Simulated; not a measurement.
Input

```
crystal:
  lattice:
    - [5.0405978582, 0.0, 0.0]
    - [0.0, 5.6081683693, 0.0]
    - [0.0, 0.0, 6.923625714]
  atoms:
    - { symbol: B, position: [0.6528536502, 0.9073764407, 0.2909945179] }
    - { symbol: B, position: [0.3471463498, 0.0926235593, 0.2909945179] }
    - { symbol: B, position: [0.1528536502, 0.5926235593, 0.2090054821] }
    - { symbol: B, position: [0.8471463498, 0.4073764407, 0.2090054821] }
    - { symbol: B, position: [0.3471463498, 0.0926235593, 0.7090054821] }
    - { symbol: B, position: [0.6528536502, 0.9073764407, 0.7090054821] }
    - { symbol: B, position: [0.8471463498, 0.4073764407, 0.7909945179] }
    - { symbol: B, position: [0.1528536502, 0.5926235593, 0.7909945179] }
    - { symbol: B, position: [0.1479223526, 0.7712170183, 0.0] }
    - { symbol: B, position: [0.8520776474, 0.2287829817, 0.0] }
    - { symbol: B, position: [0.6479223526, 0.7287829817, 0.5] }
    - { symbol: B, position: [0.3520776474, 0.2712170183, 0.5] }
    - { symbol: B, position: [0.835637235, 0.9919419226, 0.5] }
    - { symbol: B, position: [0.164362765, 0.0080580774, 0.5] }
    - { symbol: B, position: [0.335637235, 0.5080580774, 0.0] }
    - { symbol: B, position: [0.664362765, 0.4919419226, 0.0] }
    - { symbol: B, position: [0.3393965561, 0.7810920048, 0.3743360464] }
    - { symbol: B, position: [0.6606034439, 0.2189079952, 0.3743360464] }
    - { symbol: B, position: [0.8393965561, 0.7189079952, 0.1256639536] }
    - { symbol: B, position: [0.1606034439, 0.2810920048, 0.1256639536] }
    - { symbol: B, position: [0.6606034439, 0.2189079952, 0.6256639536] }
    - { symbol: B, position: [0.3393965561, 0.7810920048, 0.6256639536] }
    - { symbol: B, position: [0.1606034439, 0.2810920048, 0.8743360464] }
    - { symbol: B, position: [0.8393965561, 0.7189079952, 0.8743360464] }
    - { symbol: B, position: [0.1701487794, 0.520650484, 0.5] }
    - { symbol: B, position: [0.8298512206, 0.479349516, 0.5] }
    - { symbol: B, position: [0.6701487794, 0.979349516, 0.0] }
    - { symbol: B, position: [0.3298512206, 0.020650484, 0.0] }
basis:
  ecutwfc: 500
kpoints:
  mp_grid: { grid: [6, 6, 4] }
hamiltonian:
  xc: r2scan
scf:
  occupations: { method: gaussian, width: 0.02 }
output:
  forces: true
  stress: true
  eigenvalues: true
  write_density: true
  write_potential: true
  elf: true
  volumetric_format: npy
relax:
  adjacent_minimum: "off"
  f_tol: 0.005
  max_steps: 50
  cell: { stress_tol: 0.05 }
```

Launched as:

```sh
dft run input.yaml --threads 8 --pin off --max-ram 22528MiB --backend cpu --events-out ev --progress --plain --runs-dir out
```

Below, planes, directions and counts refer to the conventional cell (a = 5.03 Å, b = 5.60 Å, c = 6.94 Å, α = 90.00°, β = 90.00°, γ = 90.00°).

The fields are those of the relaxed geometry.

Space group Pnnm; a cell that goes back to a database of computed crystals (as listed there, or changed since), not necessarily the ambient phase.

All numbers below come from an electronic-structure code, DFT r2SCAN, scalar-relativistic, plane waves, PAW.

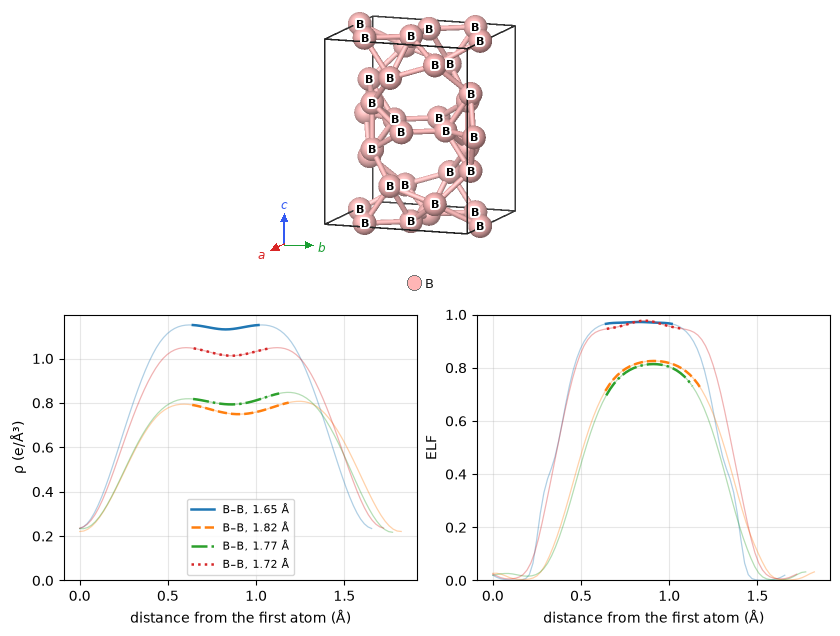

B. Valence charge density (pseudo) and electron localisation function along straight lines between neighbouring atoms. Thin, pale parts lie inside the atomic spheres. The structure is drawn too.

The density is the valence pseudo-density of a PAW calculation; it isn't the true density close to the nuclei.

> Compare the contacts.

B–B (1.65 Å): ρ is about 1.1 e/Å³ halfway; the ELF peaks at about 1 between the atoms.
B–B (1.82 Å): the density is about 0.75 e/Å³ at the midpoint; the ELF peaks at about 0.85 between the atoms.
B–B (1.77 Å): the density is about 0.79 e/Å³ at the midpoint; the ELF peaks at about 0.80 between the atoms.
B–B (1.72 Å): the density is about 1 e/Å³ at the midpoint; the ELF peaks at about 1 between the atoms, as expected for a covalent bond.

Cost: the r2SCAN cell relaxation behind this (28 atoms in its input) took 2 min (wall time) on 8 threads of Intel Xeon at 2.5 GHz (Skylake/Cascade Lake), with a peak memory of 2 GiB. The host was shared with other jobs. The program was a development build.
